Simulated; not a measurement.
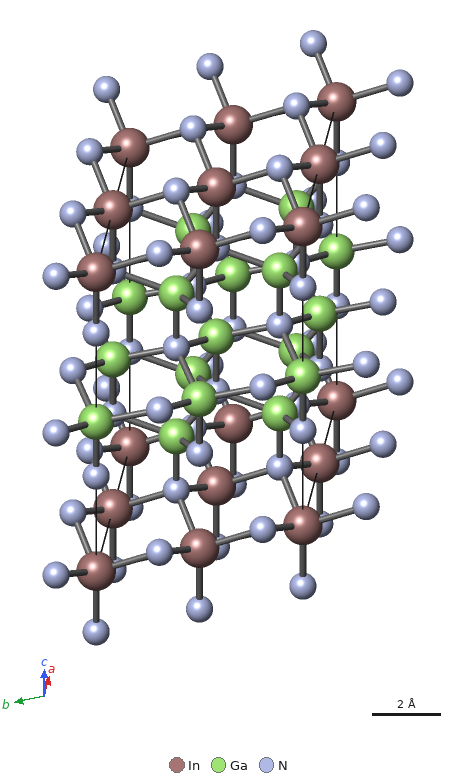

*The structure as given in the input (ball-and-stick view of the cell of the calculation, seen at an oblique angle; bonded neighbours outside the cell are drawn too).*

## Single-point calculation of InGa$_{3}$N$_{4}$ (part 1 of 2)

- system: InGa$_{3}$N$_{4}$ (32 atoms in the cell)
- method: DFT PBE, scalar-relativistic, plane waves, PAW, no spin polarisation

The structure derives from a Materials Project entry.

**Log**
```
Warning: the atoms were moved onto the symmetric positions of the space group found under crystal.symmetry.tolerance 1.0e-5 (fractional; no operation is sought that the atoms, as they stand in a round, miss by more than twice it, and no atom is moved by as much as it), and the run uses the moved positions. Before a round's move an operation carried an atom to 3.31e-6 Å from where it should land, the largest such distance. Atom 4 (counting from 0) moved farthest, by 3.82e-6 Å; the longest move in fractions of the cell, of whichever atom, is 0.04 of the tolerance, in 1 round. To run the atoms as typed, lower crystal.symmetry.tolerance until the operations that they miss are no longer found, or set crystal.symmetry.detect: false (a key that needs symmetry detection or time reversal refuses this as the deck is read). The positions used, in the order of the run's atom list: position: [9.251876185062706e-18, -1.850372590034581e-17, 0.998534]; position: [9.251876185062706e-18, 0.5, 0.998534]; position: [0.5, -1.850372590034581e-17, 0.998534]; position: [0.5, 0.5, 0.998534]; position: [0.33333333333333337, 0.16666666666666663, 0.259491]; position: [0.33333333333333337, 0.6666666666666666, 0.259491]; position: [0.8333333333333334, 0.16666666666666663, 0.259491]; position: [0.8333333333333334, 0.6666666666666666, 0.259491]; position: [0.33333333333333337, 0.16666666666666663, 0.738009]; position: [0.33333333333333337, 0.6666666666666666, 0.738009]; position: [0.8333333333333334, 0.16666666666666663, 0.738009]; position: [0.8333333333333334, 0.6666666666666666, 0.738009]; position: [9.251876185062706e-18, -1.850372590034581e-17, 0.498224]; position: [9.251876185062706e-18, 0.5, 0.498224]; position: [0.5, -1.850372590034581e-17, 0.498224]; position: [0.5, 0.5, 0.498224]; position: [0.33333333333333337, 0.16666666666666663, 0.079963]; position: [0.33333333333333337, 0.6666666666666666, 0.079963]; position: [0.8333333333333334, 0.16666666666666663, 0.079963]; position: [0.8333333333333334, 0.6666666666666666, 0.079963]; position: [0.33333333333333337, 0.16666666666666663, 0.555965]; position: [0.33333333333333337, 0.6666666666666666, 0.555965]; position: [0.8333333333333334, 0.16666666666666663, 0.555965]; position: [0.8333333333333334, 0.6666666666666666, 0.555965]; position: [9.251876185062706e-18, -1.850372590034581e-17, 0.316436]; position: [9.251876185062706e-18, 0.5, 0.316436]; position: [0.5, -1.850372590034581e-17, 0.316436]; position: [0.5, 0.5, 0.316436]; position: [9.251876185062706e-18, -1.850372590034581e-17, 0.795179]; position: [9.251876185062706e-18, 0.5, 0.795179]; position: [0.5, -1.850372590034581e-17, 0.795179]; position: [0.5, 0.5, 0.795179]; The lattice was moved too: crystal.lattice keeps the space group found at crystal.symmetry.tolerance 1.0e-5 only nearly: the operation that it misses by the most changes a squared length by the fraction 1.39e-7. The run uses the lattice that is a stretch of the typed one, with no rotation, onto the one that keeps every operation to a double's rounding (on a very oblique basis the stretch itself rounds by more); the deck's lattice vector that moved farthest moved by 2.65e-7 Å. To run the lattice as typed, set crystal.symmetry.tolerance under 1.38e-7, the least fraction by which an operation that the lattice misses changes a squared length (the same key also sets how far an atom may lie from its image, so lowering it can lose operations that the atoms keep only within it), or set crystal.symmetry.detect: false, as for the atoms. crystal.lattice made exact, in Å and degrees: [[6.611212264539286, 0.0, 0.0], [-3.305606132269643, 5.725477770902268, 0.0], [0.0, 0.0, 10.825164]]. Pasted over the deck's crystal.lattice, beside positions in fractional coordinates, it runs the same cell (given as lengths and angles, that cell in the form's own orientation, a rigid turn of the misfit's size from the one run here, for which a checkpoint.post_process_only pass over this run's state can be refused: where this run relaxes nothing, give such a pass this deck's own crystal.lattice, as typed; behind a relaxation, as crystal.lattice, the state's own cell, identity.cell in its checkpoint.json), and a matrix so pasted ends this notice, except on a very skew basis of the lattice, where the rounding of the pasted numbers themselves can read as a misfit: the cell is then moved again, and that move is told again. The lattice as run is in this notice's lattice.as_run_ang field (Run.prep()["deck_notices"] in Python, the deck_notice line of an events file, deck_notices of dft run --dry-run=json, or deck_notices in record.json in the deck's checkpoint.write directory).
Engine: dft, aarch64-unknown-linux-gnu
Pseudopotentials: kind: paw
Pseudopotential: In, paw, valence charge 13, recommended cutoff 420 eV (normal), In.paw
Pseudopotential: Ga, paw, valence charge 13, recommended cutoff 420 eV (normal), Ga.paw
Pseudopotential: N, paw, valence charge 5, recommended cutoff 420 eV (normal), N.paw
Functional definition: PBE
  parameter kappa = 0.804
  parameter beta = 0.06672455060314922
  exchange = pbe_x(kappa = kappa, mu = beta*pi^2/3)
  correlation = pbe_c(beta = beta)
Crystal: 32 atoms, lattice volume = 409.758 Å³
Basis set: ecut = 420 eV, 8005 PW (Γ), exchange–correlation on 90×90×150 points (8 copies of the dense FFT grid, shifted against one another)
Bands: 176, of which v1, the nominal top of the filled ones, is band 144 counted from 1 (143 counted from 0)
Symmetry: 24 space group operations
Space group: P3m1 (ITA 156), of the structure as read, at distance tolerance 7.4e-5 Å
k-points: 3 of 9 (time reversal used)
Non-local potential: In, projectors of the file, l = 0: 2, l = 1: 2, l = 2: 2, l = 3: 2
Non-local potential: Ga, projectors of the file, l = 0: 2, l = 1: 2, l = 2: 3, l = 3: 1
Non-local potential: N, projectors of the file, l = 0: 2, l = 1: 2, l = 2: 1
PAW form: soft (Blöchl's): semilocal exchange-correlation on the pseudo side does not see the compensation charge
PAW one-centre angular grid: In, 590 points (default); XC on 64 Gauss nodes
PAW one-centre angular grid: Ga, 590 points (default); XC on 64 Gauss nodes
PAW one-centre angular grid: N, 110 points (default); XC on 64 Gauss nodes
Initial density: superposition of atomic densities (neutral atoms: chi_scale 0, normalization atom), corrected by the library's trained network
Initial wavefunctions: pseudopotential atomic-orbital guess
Functional: x = pbe(κ = 0.804, μ = 0.2195149727645171), c = pbe(β = 0.06672455060314922)
SCF iter   1: F=—  HF=-73939.606411 eV  |F-HF|=—  |Δ(HF+E_count)|=         —  Δρ=2.21e-3  dr2=3.22e-2  ethr=1.77e-3  ⟨swp⟩=6.0  Hψ=1930  notcnv=0  defer=2
preconditioner: auto → Resta (q_TF=auto, 2.573 Å⁻¹)  ε∞=4.9  [insulator: Δε(μ)=0.585 eV  Ē_g=15.833 eV  σ=0.050 eV  W_gap=1.00  n_scr=122 (ndim 8)  ℏωp=31.1 eV  f_vac=0.011  D(μ)=0.00/eV (n_scr^D=0)  ε∞_Penn≈4.9]
SCF iter   2: F=—  HF=-73939.604170 eV  |F-HF|=—  |Δ(HF+E_count)|=   2.24e-3  Δρ=8.94e-4  dr2=3.24e-3  ethr=1.12e-5  ⟨swp⟩=2.0  Hψ=1028  notcnv=0  defer=44
SCF iter   3: F=—  HF=-73939.604469 eV  |F-HF|=—  |Δ(HF+E_count)|=   2.99e-4  Δρ=4.34e-4  dr2=1.09e-3  ethr=1.13e-6  ⟨swp⟩=2.0  Hψ=591  notcnv=0  defer=21
automatic band count: iteration 3 solves 166 bands in place of 176: the levels show a gap, and the empty bands left out lie too high to hold charge; the band table lists the bands solved (type scf.n_extra_bands for more)
SCF iter   4: F=—  HF=-73939.604745 eV  |F-HF|=—  |Δ(HF+E_count)|=   2.76e-4  Δρ=1.33e-4  dr2=9.15e-5  ethr=3.77e-7  ⟨swp⟩=2.0  Hψ=839  notcnv=0  defer=21
SCF iter   5: F=—  HF=-73939.604520 eV  |F-HF|=—  |Δ(HF+E_count)|=   2.26e-4  Δρ=6.50e-5  dr2=1.72e-5  ethr=3.18e-8  ⟨swp⟩=2.0  Hψ=880  notcnv=0  defer=21
SCF iter   6: F=—  HF=-73939.604525 eV  |F-HF|=—  |Δ(HF+E_count)|=   5.79e-6  Δρ=2.28e-5  dr2=2.28e-6  ethr=5.98e-9  ⟨swp⟩=2.0  Hψ=869  notcnv=0  defer=21
SCF iter   7: F=—  HF=-73939.604526 eV  |F-HF|=—  |Δ(HF+E_count)|=   8.17e-7  Δρ=8.25e-6  dr2=2.81e-7  ethr=7.92e-10  ⟨swp⟩=2.0  Hψ=881  notcnv=0  defer=21
SCF iter   8: F=-73939.604526 eV  HF=-73939.604526 eV  |F-HF|=1.75e-10  |Δ(HF+E_count)|=   2.72e-7  Δρ=3.16e-6  dr2=3.68e-8  ethr=3.47e-11  ⟨swp⟩=9.3  Hψ=2111  notcnv=0
SCF 1 converged in 8 iterations: F = -73939.604526 eV  dr2 = 3.68e-8
  greatest PAW one-centre occupation: 0.995 electrons in one spin orbital (limit 2), on the Ga atom at site 11 (counted from 0), in its partial waves of l = 2
```

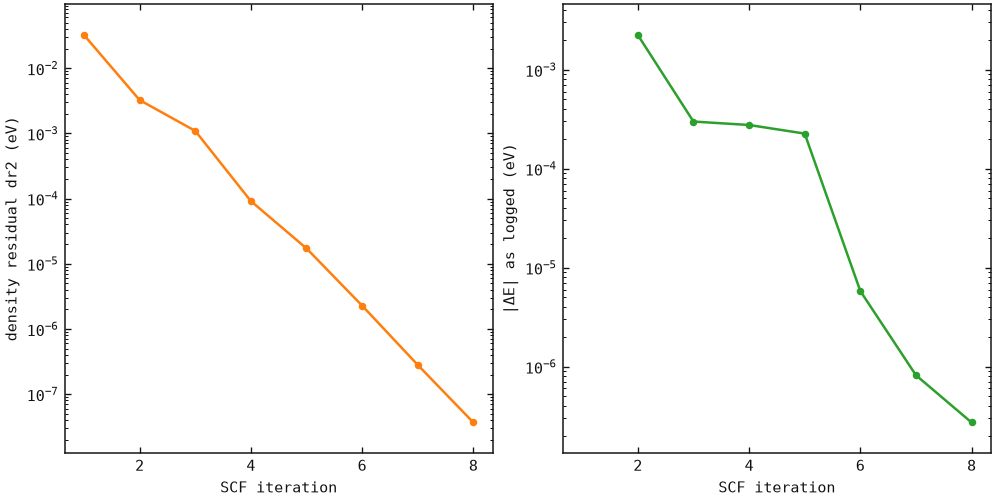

*Convergence of the self-consistent field: density residual dr2 and size of the energy change against the SCF iteration.*

The residual falls at every step.

```
SCF converged after 8 iterations
Free energy (F): -73939.604526 eV
Harris-Foulkes:  -73939.604526 eV  (|F-HF|=1.75e-10)
Internal energy: -73939.604526 eV  (E = F + TS)
E sigma→0 (E₀):  -73939.604526 eV
Fermi energy:    9.785582 eV
--- Per-component energies (eV) ---
  E_band       = -186.043930
  E_kinetic    = 4440.135766
  E_local      = -29329.169823  (includes V_loc(G=0)·N_el)
  E_nonlocal   = 7352.989721
  E_hartree    = 13106.170616
  E_xc         = -2634.820093
  E_vxc        = -2297.104089  (∫ρ·V_xc dr)
  E_paw        = -42588.708916  (= ΣΔE_a)
  E_vpaw       = -6565.248770  (= ΣTr[D̂ρ^β])
  E_aug_tail   = 0.000550  (compensation charges beyond the density's cutoff)
  E_ewald      = -24286.202348
  E_smearing   = -0.000000  (= −TS)
  E_closure    = 0.000000  (closes the sum)
  Σ components = -73939.604526   (vs F -73939.604526, Δ=0.00e0)
--- Forces (eV/Å), atoms counted from 1 ---
  atom   1  In     0.00000000    -0.00000000    -0.00946997
  atom   2  In     0.00000000    -0.00000000    -0.00946997
  atom   3  In    -0.00000000    -0.00000000    -0.00946997
  atom   4  In     0.00000000    -0.00000000    -0.00946997
  atom   5  Ga    -0.00000000     0.00000000    -0.02274675
  atom   6  Ga    -0.00000000     0.00000000    -0.02274675
  atom   7  Ga     0.00000000     0.00000000    -0.02274675
  atom   8  Ga     0.00000000     0.00000000    -0.02274675
  atom   9  Ga     0.00000000     0.00000000    -0.02429567
  atom  10  Ga     0.00000000     0.00000000    -0.02429567
  atom  11  Ga    -0.00000000     0.00000000    -0.02429567
  atom  12  Ga     0.00000000     0.00000000    -0.02429567
  atom  13  Ga     0.00000000    -0.00000000     0.04051770
  atom  14  Ga    -0.00000000    -0.00000000     0.04051770
  atom  15  Ga     0.00000000    -0.00000000     0.04051770
  atom  16  Ga     0.00000000    -0.00000000     0.04051770
  atom  17  N      0.00000000     0.00000000    -0.05571826
  atom  18  N      0.00000000     0.00000000    -0.05571826
  atom  19  N      0.00000000     0.00000000    -0.05571826
  atom  20  N      0.00000000     0.00000000    -0.05571826
  atom  21  N      0.00000000     0.00000000    -0.01528176
  atom  22  N      0.00000000     0.00000000    -0.01528176
  atom  23  N      0.00000000     0.00000000    -0.01528176
  atom  24  N      0.00000000     0.00000000    -0.01528176
  atom  25  N      0.00000000    -0.00000000     0.03510250
  atom  26  N      0.00000000    -0.00000000     0.03510250
  atom  27  N     -0.00000000    -0.00000000     0.03510250
  atom  28  N      0.00000000    -0.00000000     0.03510250
  atom  29  N      0.00000000    -0.00000000     0.05190917
  atom  30  N      0.00000000    -0.00000000     0.05190917
  atom  31  N     -0.00000000    -0.00000000     0.05190917
  atom  32  N     -0.00000000    -0.00000000     0.05190917
  max |Σ_I F_I| component: 6.79e-5 eV/Å
--- Band table (eV) ---
```

Cost: the run behind this (32 atoms in its input) took 5.3 s on 4 threads of Arm Neoverse V2, with a peak memory of 1.2 GiB. The host was shared with other jobs. The program was a development build.
